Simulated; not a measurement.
**Ag: geometry relaxation (part 1 of 2)**

- system: Ag (slab, 10 atoms in the cell)
- method: DFT PBEsol, scalar-relativistic, plane waves, PAW, no spin polarisation

The structure derives from an entry of the Crystallography Open Database. It belongs to a series of runs on one base structure; here: (1 0 1) slab, atoms relaxed.

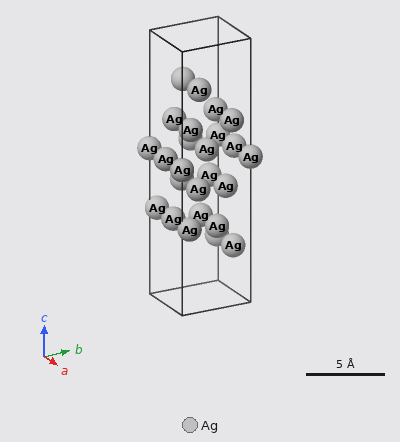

Fig. 1: The structure as given in the input (spheres-only view of the 2 × 1 repeat of the cell, with the vacuum cut short, seen slightly off an axis). An atom can appear more than once, as a periodic image.

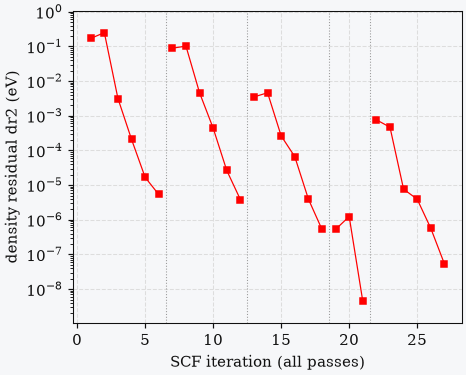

Fig. 2: Convergence of the self-consistent field: density residual dr2 against the SCF iteration. The dotted lines part the SCF passes of the relaxation: geometry steps, rejected trials and re-solves on a re-selected basis. The 5 passes take 3 to 6 iterations each, 27 in all.

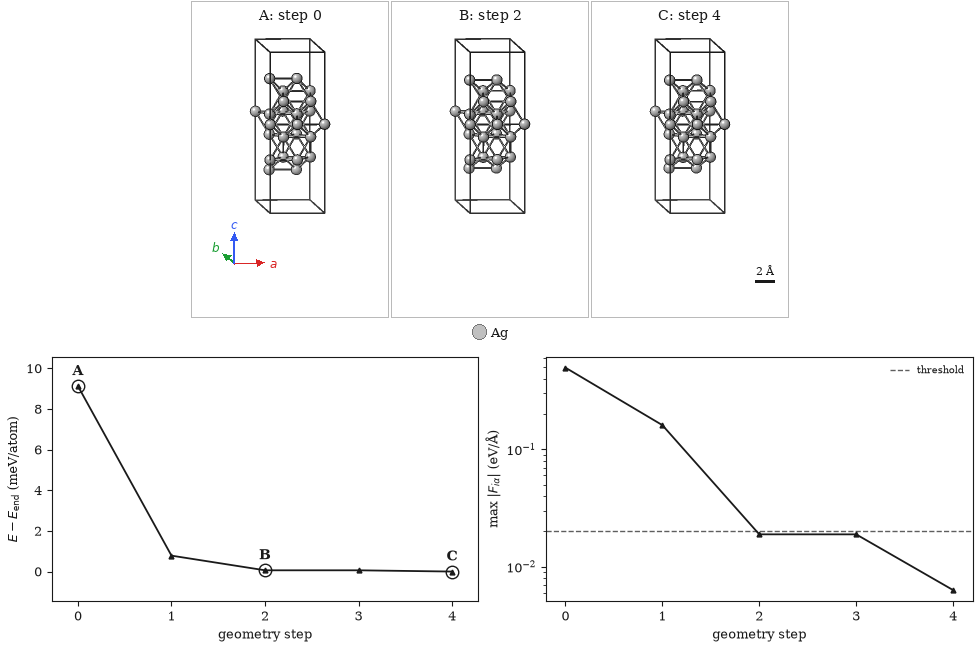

Fig. 3: Frames of the relaxation (ball-and-stick view of the 2 × 1 repeat of the cell, with the vacuum cut short, seen slightly off an axis) above the curves, on which the letters mark them (the first geometry is step 0 here and step 1 in the log).

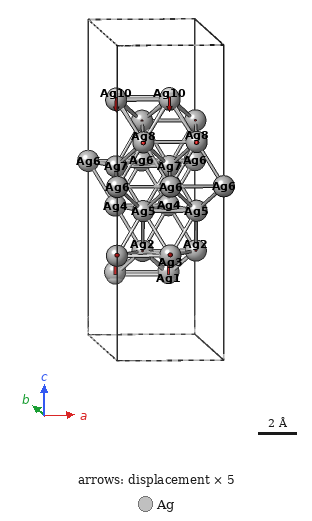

Fig. 4: Start (faint) and end (solid) with the displacements as red arrows, magnified 5 times (ball-and-stick view of the 2 × 1 repeat of the cell, with the vacuum cut short, seen slightly off an axis). After 4 geometry steps the energy has fallen by 9.1 meV per atom. Largest force component: 0.5 eV/Å at the start, 0.0063 eV/Å at the end. The largest moves, 0.17 Å, are those of Ag1 and Ag10. The cell stays as it was. Among the contacts that change: Ag1–Ag3 2.867 → 2.762 Å, Ag1–Ag2 2.871 → 2.786 Å, Ag2–Ag3 2.871 → 2.934 Å, Ag2–Ag4 2.867 → 2.890 Å. Among the angles that change: Ag2–Ag1–Ag3 90.0° → 95.4°, Ag2–Ag1–Ag3 60.0° → 63.9°, Ag3–Ag1–Ag3 60.0° → 62.5°. (Atoms are counted from 1 in the order of the input.)

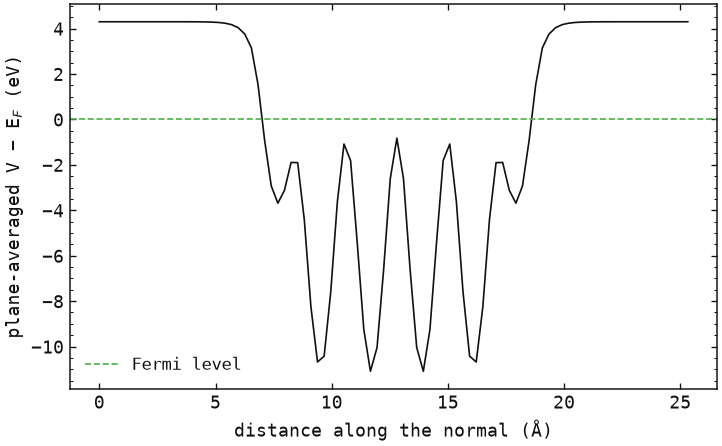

Fig. 5: Plane average of the electrostatic potential energy of an electron across the cell, from the Fermi level. The vacuum level lies 4.30 eV above the Fermi level.

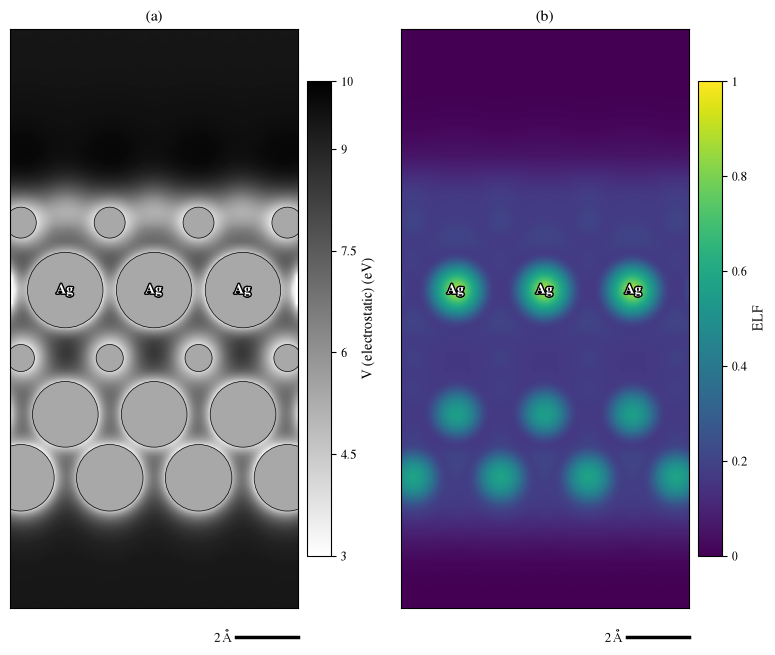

Fig. 6: (a) electrostatic potential energy of an electron; (b) electron localisation function on the (010) plane of the calculation cell, a cut from vacuum to vacuum. Grey discs, where drawn, cover atomic cores. Atoms in the plane: Ag. Ag–Ag (2.87 Å): the ELF is about 0.15 at the midpoint (no localised pair between them). The strong features right at Ag lie inside the PAW spheres (semicore, d or f shells) and say nothing about bonding. The plotted fields are those of the smooth pseudo-waves, so they aren't physical inside the PAW spheres.

The input that produced these results follows, with the program's output.

## Input
```yaml
crystal:
  lattice:
    - [2.8670626724, 0.0, 0.0]
    - [-1.4335313362, 5.3073385862, 0.0]
    - [0.0, 0.0, 25.6066151603]
  atoms:
    - { symbol: Ag, position: [0.4388364673, 0.8776729346, 0.2928930651] }
    - { symbol: Ag, position: [0.7800314206, 0.5600628412, 0.3643092495] }
    - { symbol: Ag, position: [0.0482704113, 0.0965408225, 0.3785924864] }
    - { symbol: Ag, position: [0.3894653646, 0.7789307291, 0.4500086709] }
    - { symbol: Ag, position: [0.6577043552, 0.3154087104, 0.4642919078] }
    - { symbol: Ag, position: [0.9988993085, 0.997798617, 0.5357080922] }
    - { symbol: Ag, position: [0.2671382992, 0.5342765983, 0.5499913291] }
    - { symbol: Ag, position: [0.6083332525, 0.2166665049, 0.6214075136] }
    - { symbol: Ag, position: [0.8765722431, 0.7531444863, 0.6356907505] }
    - { symbol: Ag, position: [0.2177671964, 0.4355343929, 0.7071069349] }
basis:
  ecutwfc: 420
kpoints:
  mp_grid: { grid: [12, 7, 1] }
hamiltonian:
  xc: pbesol
scf:
  occupations: { method: gaussian, width: 0.1 }
output:
  forces: true
  eigenvalues: true
  write_density: true
  write_potential: true
  elf: true
  volumetric_format: npy
relax:
  adjacent_minimum: "off"
  f_tol: 0.02
  max_steps: 60
efield:
  axis: 3
  dipole_correction: true
  ramp_width: 0.04
```

Command:
```bash
dft run input.yaml --threads 2 --pin off --max-ram 5120MiB --backend cpu --events-out ev --progress --plain --runs-dir out
```

## Log
```
Warning: crystal.symmetry: narrowed to the stabiliser of the k-point mesh — unitary ops 2 → 1; excluded 1 operation that carries a point of the 12×7×1 mesh (shift [0, 0, 0]) off the mesh (the run samples exactly the mesh kpoints.mp_grid names, as under crystal.symmetry.detect: false, and its converged state has the mesh's symmetry, not the crystal's; ε∞, the Born charges and the force constants of a linear response (`dielectric:` by the response, `phonons.method: dfpt`) are averaged over those of the crystal's operations that the state keeps within a tolerance, where `mesh_tensors`, `unaveraged_element` or `gamma_mean_max_change_ev_ang2` stands beside them; a row that `dielectric.field_direction` solves alone is averaged likewise, with nothing beside; a Γ-centred mesh of equal divisions is mapped onto itself by every operation and keeps the whole group, as does a half-shifted one under kpoints.further_shifts: images)
Engine: dft, x86_64-unknown-linux-gnu
Pseudopotentials: kind: paw
Pseudopotential: Ag, paw, valence charge 19, recommended cutoff 420 eV (normal), Ag.paw
Functional definition: PBEsol
  exchange = pbesol_x
  correlation = pbesol_c
Crystal: 10 atoms, lattice volume = 389.642 Å³
Basis set: ecut = 420 eV, 7625 PW (Γ), exchange–correlation on 40×80×360 points (8 copies of the dense FFT grid, shifted against one another)
Bands: 114, of which v1, the nominal top of the filled ones, is band 95 counted from 1 (94 counted from 0)
Symmetry: 1 space group operations
k-points: 43 of 84 (time reversal used)
Non-local potential: Ag, projectors of the file, l = 0: 3, l = 1: 2, l = 2: 2, l = 3: 1
PAW form: soft (Blöchl's): semilocal exchange-correlation on the pseudo side does not see the compensation charge
PAW frozen core: Ag, regenerated for the run's functional, and the local potential with it (the file was generated under x = pbe(κ = 0.804, μ = 0.2195149727645171), c = pbe(β = 0.06672455060314922))
PAW one-centre angular grid: Ag, 590 points (default); XC on 64 Gauss nodes
Initial density: superposition of atomic densities (neutral atoms: chi_scale 0, normalization atom), corrected by the library's trained network
Initial wavefunctions: pseudopotential atomic-orbital guess
Functional: x = pbesol(κ = 0.804, μ = 0.12345679012345678), c = pbesol(β = 0.046)
SCF iter   1: F=—  HF=-75219.814307 eV  |F-HF|=—  |Δ(HF+E_count)|=         —  Δρ=6.15e-3  dr2=1.70e-1  ethr=1.77e-3  p=-0.000 e·Å  D=-5.41e-12 V/Å  ΔV_dip=0.00 eV  dr2_dipole=9.37e-9  V_vac-E_F(+/−)=4.17/4.17 eV  ⟨swp⟩=6.4  Hψ=19176  notcnv=0  defer=227
efield: sawtooth ramp at fractional position 0.9800 (placed from the atoms, in the widest stretch of the axis that holds none; the zero of the levels goes with the place), width 0.0400; the density the first Hamiltonian is built on has a dipole p = -0.000 e·Å; the dipole correction subtracts the counter field D = -5.41e-12 V/Å, which shifts the + side's vacuum level by +0.00 eV against the − side's; the planar-averaged density in the ramp window peaks in size at 7.4e-6 e/Å³
preconditioner: auto → LDOS  [metal: Δε(μ)=0.027 eV  Ē_g=9.050 eV  σ=0.100 eV  W_gap=0.15  n_scr=90 (ndim 8)  ℏωp=19.7 eV  f_vac=0.521  D(μ)=3.59/eV (n_scr^D=20)  β→1.0]
SCF iter   2: F=—  HF=-75219.857084 eV  |F-HF|=—  |Δ(HF+E_count)|=   4.28e-2  Δρ=9.05e-3  dr2=2.50e-1  ethr=8.93e-5  p=-0.000 e·Å  D=-1.93e-5 V/Å  ΔV_dip=0.00 eV  dr2_dipole=2.83e-7  V_vac-E_F(+/−)=4.31/4.31 eV  ⟨swp⟩=2.0  Hψ=10032  notcnv=0  defer=549
SCF iter   3: F=—  HF=-75219.783606 eV  |F-HF|=—  |Δ(HF+E_count)|=   7.35e-2  Δρ=9.81e-4  dr2=3.14e-3  ethr=8.93e-5  p=-0.000 e·Å  D=-8.80e-7 V/Å  ΔV_dip=0.00 eV  dr2_dipole=5.99e-10  V_vac-E_F(+/−)=4.29/4.29 eV  ⟨swp⟩=2.0  Hψ=8175  notcnv=0  defer=549
SCF iter   4: F=—  HF=-75219.782504 eV  |F-HF|=—  |Δ(HF+E_count)|=   1.10e-3  Δρ=1.93e-4  dr2=2.08e-4  ethr=1.65e-6  p=-0.000 e·Å  D=-1.72e-6 V/Å  ΔV_dip=0.00 eV  dr2_dipole=4.76e-10  V_vac-E_F(+/−)=4.29/4.29 eV  ⟨swp⟩=3.5  Hψ=10225  notcnv=0  defer=548
SCF iter   5: F=—  HF=-75219.782479 eV  |F-HF|=—  |Δ(HF+E_count)|=   2.53e-5  Δρ=5.64e-5  dr2=1.67e-5  ethr=1.10e-7  p=-0.000 e·Å  D=-3.11e-7 V/Å  ΔV_dip=0.00 eV  dr2_dipole=2.99e-10  V_vac-E_F(+/−)=4.30/4.30 eV  ⟨swp⟩=2.1  Hψ=7000  notcnv=0  defer=548
SCF iter   6: F=-75219.782475 eV  HF=-75219.782479 eV  |F-HF|=3.63e-6  |Δ(HF+E_count)|=   4.59e-8  Δρ=3.93e-5  dr2=5.35e-6  ethr=5.26e-9  p=-0.000 e·Å  D=-4.62e-7 V/Å  ΔV_dip=0.00 eV  dr2_dipole=4.05e-12  V_vac-E_F(+/−)=4.30/4.30 eV  ⟨swp⟩=21.7  Hψ=51491  notcnv=0
SCF 1 converged in 6 iterations: F = -75219.782475 eV  dr2 = 5.35e-6
  greatest PAW one-centre occupation: 1.001 electrons in one spin orbital (limit 2), on the Ag atom at site 5 (counted from 0), in its partial waves of l = 0
relax step   1: F+E_penalty+E_count = -75219.78247503 eV  Δ(F+E_penalty+E_count) = +0.000e0 eV  max|allowed force component| = 4.974e-1 eV/Å  Δτ_max = 0.0000 Å  (6 SCF iters, dr2 threshold 1.00e-5 eV, accepted)
Initial density: handed on by an earlier stage of this run
Initial wavefunctions: those handed on with the density
iter 1 solved again at ethr=4.78e-5 eV; its pass at ethr=3.10e-3 eV (dr2=9.08e-2 eV) is discarded
SCF iter   1: F=—  HF=-75219.891488 eV  |F-HF|=—  |Δ(HF+E_count)|=         —  Δρ=4.47e-3  dr2=8.88e-2  ethr=4.78e-5  p=-0.000 e·Å  D=-4.62e-7 V/Å  ΔV_dip=0.00 eV  dr2_dipole=4.34e-11  V_vac-E_F(+/−)=4.28/4.28 eV  ⟨swp⟩=2.0  Hψ=18653  notcnv=0  defer=532
efield: sawtooth ramp at fractional position 0.9800 (handed on by an earlier solve), width 0.0400; the density the first Hamiltonian is built on has a dipole p = -0.000 e·Å; the dipole correction subtracts the counter field D = -4.62e-7 V/Å, which shifts the + side's vacuum level by +0.00 eV against the − side's; the planar-averaged density in the ramp window peaks in size at 4.2e-7 e/Å³
preconditioner: auto → LDOS  [metal: Δε(μ)=0.026 eV  Ē_g=9.251 eV  σ=0.100 eV  W_gap=0.15  n_scr=90 (ndim 8)  ℏωp=19.7 eV  f_vac=0.530  D(μ)=3.54/eV (n_scr^D=20)  β→1.0]
SCF iter   2: F=—  HF=-75219.893430 eV  |F-HF|=—  |Δ(HF+E_count)|=   1.94e-3  Δρ=5.00e-3  dr2=1.02e-1  ethr=4.68e-5  p=0.000 e·Å  D=2.40e-5 V/Å  ΔV_dip=-0.00 eV  dr2_dipole=1.48e-8  V_vac-E_F(+/−)=4.36/4.36 eV  ⟨swp⟩=2.0  Hψ=8363  notcnv=0  defer=532
SCF iter   3: F=—  HF=-75219.866632 eV  |F-HF|=—  |Δ(HF+E_count)|=   2.68e-2  Δρ=8.43e-4  dr2=4.60e-3  ethr=4.68e-5  p=0.000 e·Å  D=4.01e-7 V/Å  ΔV_dip=-0.00 eV  dr2_dipole=3.99e-10  V_vac-E_F(+/−)=4.30/4.30 eV  ⟨swp⟩=2.0  Hψ=8602  notcnv=0  defer=538
SCF iter   4: F=—  HF=-75219.865989 eV  |F-HF|=—  |Δ(HF+E_count)|=   6.43e-4  Δρ=3.60e-4  dr2=4.39e-4  ethr=2.42e-6  p=0.000 e·Å  D=3.16e-6 V/Å  ΔV_dip=-0.00 eV  dr2_dipole=8.80e-10  V_vac-E_F(+/−)=4.30/4.30 eV  ⟨swp⟩=2.0  Hψ=8524  notcnv=0  defer=542
SCF iter   5: F=—  HF=-75219.865895 eV  |F-HF|=—  |Δ(HF+E_count)|=   9.39e-5  Δρ=4.87e-5  dr2=2.64e-5  ethr=2.31e-7  p=0.000 e·Å  D=3.91e-7 V/Å  ΔV_dip=-0.00 eV  dr2_dipole=1.89e-10  V_vac-E_F(+/−)=4.30/4.30 eV  ⟨swp⟩=2.3  Hψ=8264  notcnv=0  defer=547
SCF iter   6: F=-75219.865897 eV  HF=-75219.865899 eV  |F-HF|=1.76e-6  |Δ(HF+E_count)|=   4.38e-6  Δρ=2.55e-5  dr2=3.83e-6  ethr=8.14e-9  p=0.000 e·Å  D=2.41e-7 V/Å  ΔV_dip=-0.00 eV  dr2_dipole=2.55e-11  V_vac-E_F(+/−)=4.30/4.30 eV  ⟨swp⟩=20.1  Hψ=45156  notcnv=0
SCF 2 converged in 6 iterations: F = -75219.865897 eV  dr2 = 3.83e-6
relax step   2: F+E_penalty+E_count = -75219.86589750 eV  Δ(F+E_penalty+E_count) = -8.342e-2 eV  max|allowed force component| = 1.609e-1 eV/Å  Δτ_max = 0.1970 Å  (6 SCF iters, dr2 threshold 1.55e-5 eV, accepted)
SCF iter   1: F=—  HF=-75219.874357 eV  |F-HF|=—  |Δ(HF+E_count)|=         —  Δρ=9.52e-4  dr2=3.49e-3  ethr=2.09e-5  p=0.000 e·Å  D=2.41e-7 V/Å  ΔV_dip=-0.00 eV  dr2_dipole=6.40e-11  V_vac-E_F(+/−)=4.30/4.30 eV  ⟨swp⟩=3.0  Hψ=10201  notcnv=0  defer=550
efield: sawtooth ramp at fractional position 0.9800 (handed on by an earlier solve), width 0.0400; the density the first Hamiltonian is built on has a dipole p = 0.000 e·Å; the dipole correction subtracts the counter field D = 2.41e-7 V/Å, which shifts the + side's vacuum level by -0.00 eV against the − side's; the planar-averaged density in the ramp window peaks in size at 6.0e-7 e/Å³
preconditioner: auto → LDOS  [metal: Δε(μ)=0.008 eV  Ē_g=9.243 eV  σ=0.100 eV  W_gap=0.04  n_scr=90 (ndim 8)  ℏωp=19.7 eV  f_vac=0.528  D(μ)=3.43/eV (n_scr^D=16)  β→1.0]
SCF iter   2: F=—  HF=-75219.874332 eV  |F-HF|=—  |Δ(HF+E_count)|=   2.41e-5  Δρ=9.67e-4  dr2=4.60e-3  ethr=1.84e-6  p=-0.000 e·Å  D=-3.73e-7 V/Å  ΔV_dip=0.00 eV  dr2_dipole=1.25e-10  V_vac-E_F(+/−)=4.28/4.28 eV  ⟨swp⟩=2.6  Hψ=9851  notcnv=0  defer=550
SCF iter   3: F=—  HF=-75219.873267 eV  |F-HF|=—  |Δ(HF+E_count)|=   1.07e-3  Δρ=2.67e-4  dr2=2.62e-4  ethr=1.84e-6  p=0.000 e·Å  D=1.05e-6 V/Å  ΔV_dip=-0.00 eV  dr2_dipole=1.98e-11  V_vac-E_F(+/−)=4.30/4.30 eV  ⟨swp⟩=2.0  Hψ=8097  notcnv=0  defer=550
SCF iter   4: F=—  HF=-75219.873126 eV  |F-HF|=—  |Δ(HF+E_count)|=   1.41e-4  Δρ=1.44e-4  dr2=6.61e-5  ethr=1.38e-7  p=-0.000 e·Å  D=-7.79e-7 V/Å  ΔV_dip=0.00 eV  dr2_dipole=5.70e-11  V_vac-E_F(+/−)=4.30/4.30 eV  ⟨swp⟩=2.6  Hψ=8390  notcnv=0  defer=550
SCF iter   5: F=—  HF=-75219.873110 eV  |F-HF|=—  |Δ(HF+E_count)|=   1.64e-5  Δρ=3.50e-5  dr2=3.97e-6  ethr=3.48e-8  p=-0.000 e·Å  D=-1.39e-7 V/Å  ΔV_dip=0.00 eV  dr2_dipole=4.39e-13  V_vac-E_F(+/−)=4.30/4.30 eV  ⟨swp⟩=2.0  Hψ=7243  notcnv=0  defer=550
SCF iter   6: F=-75219.873109 eV  HF=-75219.873109 eV  |F-HF|=4.02e-7  |Δ(HF+E_count)|=   9.54e-7  Δρ=1.17e-5  dr2=5.26e-7  ethr=8.52e-10  p=-0.000 e·Å  D=-1.87e-7 V/Å  ΔV_dip=0.00 eV  dr2_dipole=8.05e-12  V_vac-E_F(+/−)=4.30/4.30 eV  ⟨swp⟩=18.4  Hψ=41652  notcnv=0
SCF 3 converged in 6 iterations: F = -75219.873109 eV  dr2 = 5.26e-7
relax step   3: F+E_penalty+E_count = -75219.87310851 eV  Δ(F+E_penalty+E_count) = -7.211e-3 eV  max|allowed force component| = 1.888e-2 eV/Å  Δτ_max = 0.0389 Å  (6 SCF iters, dr2 threshold 1.62e-6 eV, accepted)
iter 1 solved again at ethr=2.77e-10 eV; its pass at ethr=3.10e-3 eV (dr2=5.27e-7 eV) is discarded
SCF iter   1: F=—  HF=-75219.873105 eV  |F-HF|=—  |Δ(HF+E_count)|=         —  Δρ=1.17e-5  dr2=5.27e-7  ethr=2.77e-10  p=-0.000 e·Å  D=-1.87e-7 V/Å  ΔV_dip=0.00 eV  dr2_dipole=6.93e-12  V_vac-E_F(+/−)=4.30/4.30 eV  ⟨swp⟩=1.0  Hψ=11696  notcnv=0
efield: sawtooth ramp at fractional position 0.9800 (handed on by an earlier solve), width 0.0400; the density the first Hamiltonian is built on has a dipole p = -0.000 e·Å; the dipole correction subtracts the counter field D = -1.87e-7 V/Å, which shifts the + side's vacuum level by +0.00 eV against the − side's; the planar-averaged density in the ramp window peaks in size at 5.2e-7 e/Å³
preconditioner: auto → LDOS  [metal: Δε(μ)=0.003 eV  Ē_g=9.238 eV  σ=0.100 eV  W_gap=0.02  n_scr=90 (ndim 8)  ℏωp=19.7 eV  f_vac=0.528  D(μ)=3.43/eV (n_scr^D=16)  β→1.0]
SCF iter   2: F=—  HF=-75219.873109 eV  |F-HF|=—  |Δ(HF+E_count)|=   4.45e-6  Δρ=1.85e-5  dr2=1.24e-6  ethr=2.77e-10  p=0.000 e·Å  D=1.86e-7 V/Å  ΔV_dip=-0.00 eV  dr2_dipole=3.66e-12  V_vac-E_F(+/−)=4.30/4.30 eV  ⟨swp⟩=2.2  Hψ=8138  notcnv=0
SCF iter   3: F=-75219.873109 eV  HF=-75219.873109 eV  |F-HF|=7.86e-10  |Δ(HF+E_count)|=   2.92e-7  Δρ=8.23e-7  dr2=4.48e-9  ethr=5.26e-11  p=-0.000 e·Å  D=-5.73e-8 V/Å  ΔV_dip=0.00 eV  dr2_dipole=1.97e-13  V_vac-E_F(+/−)=4.30/4.30 eV  ⟨swp⟩=10.9  Hψ=37084  notcnv=0
SCF 4 converged in 3 iterations: F = -75219.873109 eV  dr2 = 4.48e-9
  greatest PAW one-centre occupation: 1.001 electrons in one spin orbital (limit 2), on the Ag atom at site 4 (counted from 0), in its partial waves of l = 0
relax step   4: F+E_penalty+E_count = -75219.87310883 eV  Δ(F+E_penalty+E_count) = -3.121e-7 eV  max|allowed force component| = 1.887e-2 eV/Å  Δτ_max = 0.0000 Å  (3 SCF iters, accepted)
```

The PBEsol relaxation behind this (10 atoms in its input) took 8.6 min of wall time on 2 threads of Intel Xeon Platinum 8259CL (Skylake/Cascade Lake), with a peak memory of 1.7 GiB. The host was shared, and the program was a development build.
